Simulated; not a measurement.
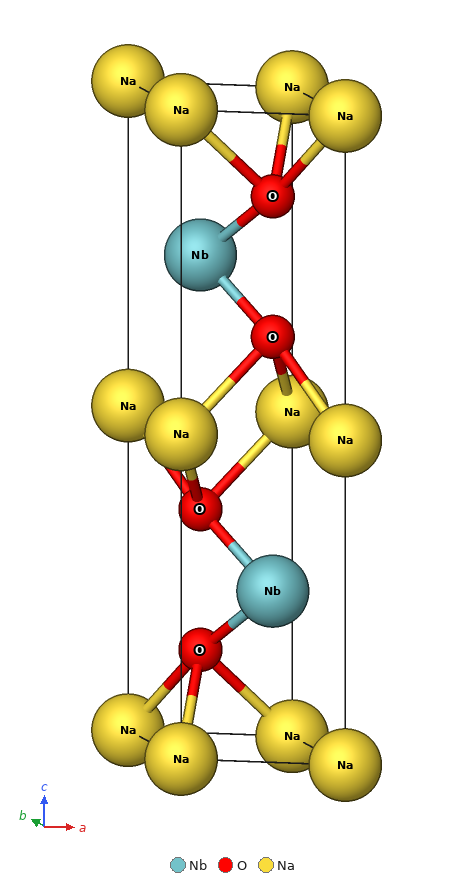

Shown here is a ball-and-stick view of the crystal, taken slightly off an axis. The box is the conventional unit cell; atoms on or close to its faces, edges and corners are drawn wherever they repeat.

Bonds shown: Na–O up to 2.99 Å, Nb–Nb up to 3.02 Å, Nb–O up to 2.67 Å (cut-off distances).

**What ratio of elements does the structure have?**

NaNbO₂. The cell holds 2 Na, 2 Nb, 4 O, counting shared atoms by their share.

**Give the crystal system and centring.**

Primitive hexagonal.

**What is the Hermann-Mauguin symbol of the space group?**

P6_3/mmc (No. 194), with Nb on 2d, O on 4f and Na on 2a.

**Does the bonding give isolated units, chains, sheets or a framework?**

With all bonds counted the structure is a three-dimensional framework. Leaving out the bonds to Na, what remains is NbO2 layers parallel to (001).

It goes back to a structure as deposited in the Crystallography Open Database. Earlier steps of the study may have refined or changed the cell and positions. It was the input of a calculation with the program.

At this level of theory the cell isn't at rest (compressed, at 7 GPa and force components up to 1.2 eV/Å), so its distances can differ from those at equilibrium, the more so the softer the solid.

Cost: the run behind this (8 atoms in its input) took 1.5 s (wall time) on 2 threads (processor not recorded). The program was a development build.
